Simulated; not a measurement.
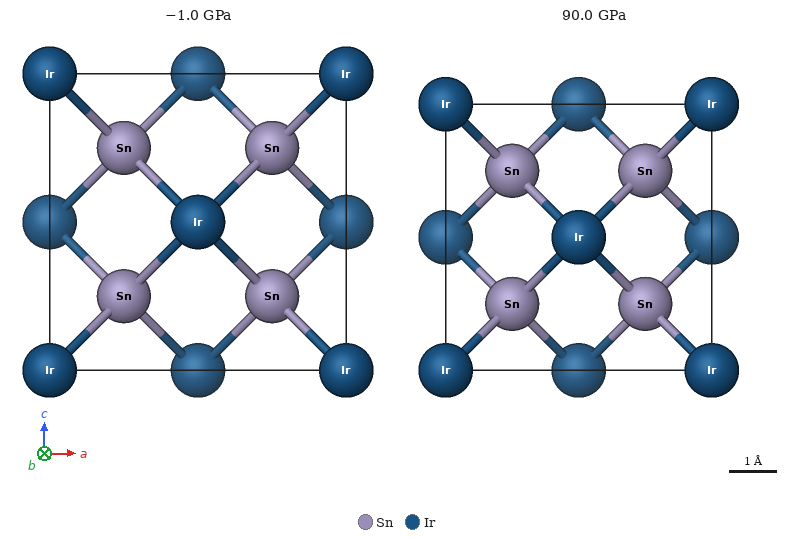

Crystalline Sn2Ir (set up in Fm-3m), relaxed (cell and atoms) at several target pressures. The picture shows the first and the last member. Style: ball-and-stick. Shown: the conventional cell (4 times the calculation's cell), along the b axis. Lengths and directions refer to the drawn axes.

Computed with an electronic-structure code: DFT PBEsol, scalar-relativistic, plane waves, PAW. Settings: plane-wave cutoff 420 eV; k-point mesh 12 × 12 × 12; occupations gaussian; smearing width 0.1 eV; no spin polarisation; cell and atoms relaxed; force threshold 0.008 eV/Å.

```json
{"pressure (GPa)": "−1.0", "volume (Å³/atom)": "21.485", "a (Å)": "6.365"}
{"pressure (GPa)": "0.0", "volume (Å³/atom)": "21.312", "a (Å)": "6.347"}
{"pressure (GPa)": "1.0", "volume (Å³/atom)": "?", "a (Å)": "?"}
{"pressure (GPa)": "4.0", "volume (Å³/atom)": "20.689", "a (Å)": "6.285"}
{"pressure (GPa)": "12.0", "volume (Å³/atom)": "19.723", "a (Å)": "6.186"}
{"pressure (GPa)": "25.0", "volume (Å³/atom)": "18.582", "a (Å)": "6.064"}
{"pressure (GPa)": "50.0", "volume (Å³/atom)": "17.064", "a (Å)": "5.894"}
{"pressure (GPa)": "90.0", "volume (Å³/atom)": "15.511", "a (Å)": "5.710"}
```

Estimate the missing row from the others, and compare with the calculation.

Murnaghan's form V = V₀(1 + B′P/B₀)^(−1/B′), with V₀ = 21.312 Å³ from the row at zero pressure, fits the other rows with B₀ = 132 GPa and B′ = 4.33 (largest miss 0.033 Å³). At 1.0 GPa it gives 21.312 × (1 + 4.33 × 1.0/132)^(−1/4.33) = 21.154 Å³ per atom. The calculation gives 21.145 Å³/atom (a = 6.331 Å). The estimate is 0.009 Å³/atom too high. From the first member to the last: Ir–Sn 2.756 → 2.472 Å.

The whole series:

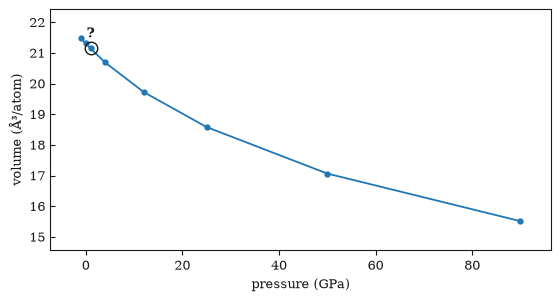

Each member starts from this one structure; whether another phase lies lower wasn't checked.

Cost: 8 of the runs behind this (inputs of 3 atoms) took 17 to 57 s of wall time each (median 21 s), on one thread of Arm Neoverse N1 or Arm Neoverse V2. Among them: PBEsol cell relaxation, 57 s. Launch command of the longest: `dft run input.yaml --threads 1 --pin off --max-ram 1331MiB --backend cpu --events-out ev --progress --plain --runs-dir out`. The hosts were shared, and the program was a development build.
